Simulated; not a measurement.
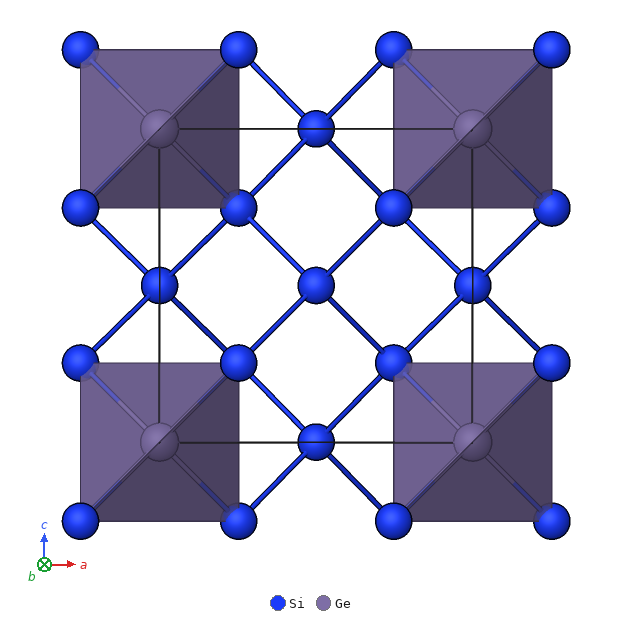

The figure gives a polyhedral picture of the atoms, viewed along the b axis. The wireframe shows the conventional unit cell. A few atoms beyond the faces are included.

Cell parameters: a = 5.469 Å, b = 5.469 Å, c = 5.469 Å, α = 90.00°, β = 90.00°, γ = 90.00°.

Pairs joined by sticks: Ge–Si up to 3.00 Å, Si–Si up to 2.58 Å (cut-off distances).

The composition is Si7Ge.

Question: Give the coordination environment of Ge.

Answer: Four Si in a tetrahedral arrangement at about 2.4 Å.

Question: What is the topology of the bonding, in broad terms?

Answer: The bonds build a three-dimensional framework.

Question: What are the polyhedra, and do they share corners, edges or faces?

Answer: The polyhedra are GeSi4 tetrahedra; they share no atoms with one another.

Starting structure: a structure listed in the Materials Project. The picture shows the end point of a geometry optimisation with DFT r2SCAN, scalar-relativistic, plane waves, PAW.

Cost: the r2SCAN cell relaxation behind this (16 atoms in its input) needed 5.9 min on 2 threads of Arm Neoverse V2, with a peak memory of 1.6 GiB. The host was shared, and the program was a development build.
